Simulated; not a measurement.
System: fcc Ir, space group Fm-3m, 1 atom in the primitive cell. The cell is scaled at fixed shape and fractional positions; at the middle volume, cubic a = 3.831 Å. Method: LDA, all-electron LAPW, no spin polarisation, no spin-orbit coupling, 12×12×12 k mesh, Fermi-Dirac smearing of 0.05 eV.

It is a metal. At 14.06 Å³/atom some levels near the Fermi level are W single above at +1.47 eV, X single above at +0.87 eV, L single below at −0.80 eV and Γ band bottom at −11.25 eV (named by k point, degeneracy and side).

> How does each level move against the Fermi level from 13.22 Å³/atom to 14.90 Å³/atom?

W single above goes from +1.64 to +1.32 eV, X single above goes from +0.97 to +0.78 eV, L single below goes from −0.95 to −0.64 eV and Γ band bottom goes from −11.93 to −10.63 eV. The Fermi level lies 11.93 eV above the band bottom at the smallest volume and 10.63 eV at the largest, a power law of about V^−0.96.

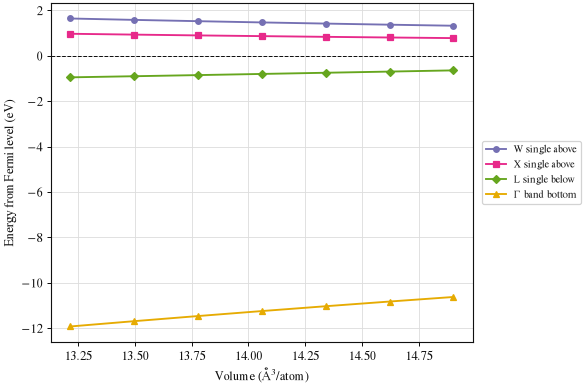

Levels at named k points against volume, from the Fermi level of each run. Each is named by its point, its degeneracy (spin aside) and its side of the Fermi level at the middle volume, where it is the nearest level on that side; the band bottom is the lowest valence level above the core-like shells.

```
       volume  W single above (eV)  X single above (eV)  L single below (eV)  Γ band bottom (eV)
13.22 Å³/atom                 1.64                 0.97                −0.95              −11.93
13.50 Å³/atom                 1.58                 0.93                −0.90              −11.69
13.78 Å³/atom                 1.53                 0.90                −0.85              −11.47
14.06 Å³/atom                 1.47                 0.87                −0.80              −11.25
14.34 Å³/atom                 1.42                 0.84                −0.75              −11.04
14.62 Å³/atom                 1.37                 0.81                −0.69              −10.83
14.90 Å³/atom                 1.32                 0.78                −0.64              −10.63
```

Spin-orbit coupling is left out, which matters for Ir. The Fermi level is that of this mesh and smearing. The pressure runs from 20 to −25 GPa along the series.

Timing: 7 timed runs behind this (LDA single point) took 13 to 17 s of wall time each (median 14 s), on one thread of Arm Neoverse N1. Launch command: `dft run input.yaml --threads 1 --pin off --max-ram 3072MiB --backend cpu --events-out ev --progress --plain --runs-dir out`. The hosts were shared, and the program was a development build.
